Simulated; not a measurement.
System: Al₇In₈NiSb₁₆ (cell with a defect).

```xyz
32
Lattice="0.0000 -9.0766 6.4307 -9.0766 0.0000 -6.4307 9.0766 0.0000 -6.4307" Properties=species:S:1:pos:R:3 pbc="T T T"
Ni    4.5372   -4.5410   -6.4261
Al   -4.5398   -0.0265   -6.4091
Al   -0.0248   -4.5414   -6.4425
Al    0.0219   -4.5411   -0.0114
Al   -0.0012   -0.0034   -6.4258
Al   -0.0015   -0.0035  -12.8563
Al   -4.5395   -4.5423   -6.4260
Al    4.5375   -9.0570    0.0212
In    6.7665   -2.2892   -3.2898
In   -2.3103   -6.7934    3.1402
In    2.3065   -2.2892   -3.2889
In    2.2854   -2.3122   -9.5615
In   -6.7920   -6.7710   -3.1313
In    2.3077   -6.7939   -3.2900
In   -2.2872   -2.3120   -3.1312
In   -2.2870   -6.7714   -3.1312
Sb    0.0297   -2.2841    1.5090
Sb    0.0293   -6.7989    1.5081
Sb    4.5362   -2.3781   -5.1106
Sb   -4.5393   -2.2948   -4.8908
Sb    4.5371   -6.7893    1.5403
Sb   -4.5398   -6.7045    1.3187
Sb   -0.0320   -2.2841   -4.9225
Sb   -0.0315   -6.7989   -4.9226
Sb   -2.2924   -4.5416   -7.9612
Sb    6.7948   -9.0489   -1.4993
Sb    2.2896   -4.5419   -1.5301
Sb    2.3737   -4.5417   -7.7396
Sb   -6.7971   -0.0333   -7.9289
Sb    2.2799   -9.0494   -1.4985
Sb   -2.3761   -4.5419   -1.3095
Sb   -2.2823   -0.0339   -7.9291
```

Spin-polarised.

The calculation used DFT PBE, scalar-relativistic, plane waves, PAW.

Predict the valence pseudo-density, electron localisation function and spin density between the atoms.

Answer. Ni–Sb (2.53 Å): ρ is about 0.44 e/Å³ halfway; the ELF reaches about 0.50 near the midpoint.
Al–Sb (2.73 Å): ρ at the midpoint is about 0.37 e/Å³; the ELF peaks at about 0.90 between the atoms.
In–Sb (2.88 Å): the density is about 0.33 e/Å³ at the midpoint; the ELF peaks at about 0.65 between the atoms.
The spin density sits on Ni: +0.5 μB in one cell of 32 atoms: with much of the spin spread outside that site. The cell of the calculation (32 atoms) carries 1.5 μB of net spin moment.

Does the calculation give a band gap?

Answer. It has no gap at the Fermi level in this calculation.

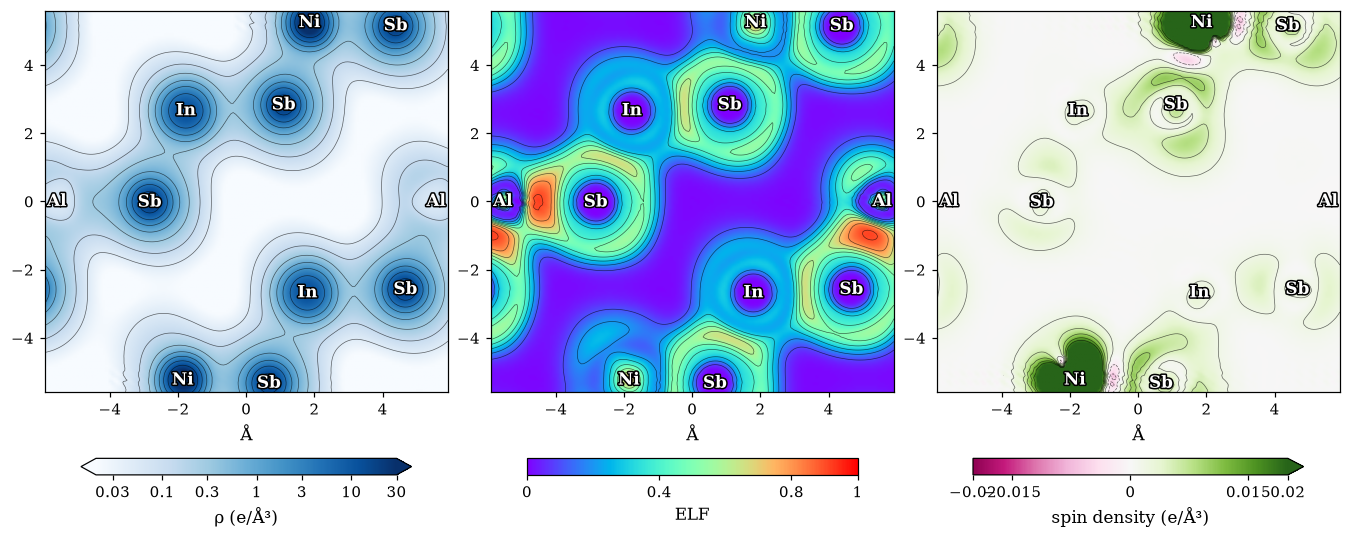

Computed valence pseudo-density, electron localisation function and spin density on the (101̄) plane of the calculation cell, in this order. 

Core electrons are frozen (PAW), and the valence fields are smoothed inside the atomic spheres.

Run time: the PBE relaxation behind this (32 atoms in its input) needed 14 min on 4 threads of Arm Neoverse V1, with a peak memory of 4.9 GiB. The command was `dft run input.yaml --threads 4 --pin off --max-ram 10240MiB --backend cpu --events-out ev --progress --plain --runs-dir out`. The host was shared, and the program was a development build.
